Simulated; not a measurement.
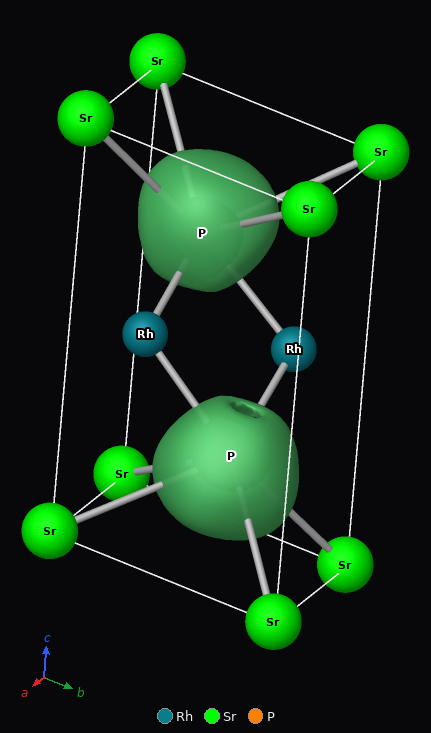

Figure 1: SrP2Rh2. Isosurface of the electron localisation function at 0.65 (green), seen slightly off an axis. Only the valence region is drawn (cores and ρ < 0.01 e/Å³ removed). Sticks mark near contacts.

Space group P1; a structure from a database of computed crystals, not necessarily the ambient phase; changed on purpose from its base cell (atoms moved at random by about 0.05 A); not relaxed (largest force 1.0 eV/Å).

These are results of an electronic-structure code, Kohn-Sham DFT of a periodic cell, PBE, built-in PAW, not measurements.

Core electrons are frozen (PAW), and the valence fields are smoothed inside the atomic spheres.

The calculation's input:

```
crystal:
  lattice:
    - [-1.9614626512, 1.9614626512, 5.9976220389]
    - [1.9614626512, -1.9614626512, 5.9976220389]
    - [1.9614626512, 1.9614626512, -5.9976220389]
  atoms:
    - { symbol: Rh, position: [0.756441, 0.246162, 0.496197] }
    - { symbol: Rh, position: [0.247073, 0.748866, 0.486346] }
    - { symbol: Sr, position: [0.003633, 0.011367, 0.010015] }
    - { symbol: P, position: [0.344928, 0.364659, -0.005377] }
    - { symbol: P, position: [0.641061, 0.633946, -0.004293] }
hamiltonian:
  xc: pbe
  pseudopotentials: { kind: paw }
kpoints:
  mp_grid: { grid: [10, 10, 10] }
scf:
  occupations: { method: fermi_dirac, width: 0.05 }
output:
  forces: true
  stress: true
  eigenvalues: true
  write_density: true
  write_potential: true
  elf: true
  volumetric_format: npy
```

Run with:

```sh
dft run input.yaml --threads 2 --pin off --max-ram 5120MiB --backend cpu --events-out ev --progress --plain --runs-dir out
```

Below, planes, directions and counts refer to the conventional cell (a = 3.92 Å, b = 3.92 Å, c = 6.61 Å, α = 107.27°, β = 107.27°, γ = 90.00°).

### Identify the bonds, lone pairs and shells in this picture.

At this value the surface marks out two regions wrapped around P (the valence shell of each), counted in one cell of 5 atoms. Any copies at cell faces, edges or corners count once. Profiles from the grid: P–Rh (2.27 Å): the ELF peaks at about 0.75 in the valence shell of P, 0.8 Å from its nucleus, and is about 0.40 at the midpoint. Sr–P (3.19 Å): the ELF peaks at about 0.80 in the valence shell of P, 0.9 Å from its nucleus, and drops to about 0.05 between the two atoms: no localised pair shows between them.

Run time: the PBE single point behind this (5 atoms in its input) needed 1.9 min on 2 threads of Intel Xeon at 2.7 GHz, with a peak memory of 1.2 GiB. The host was shared, and the program was a development build.
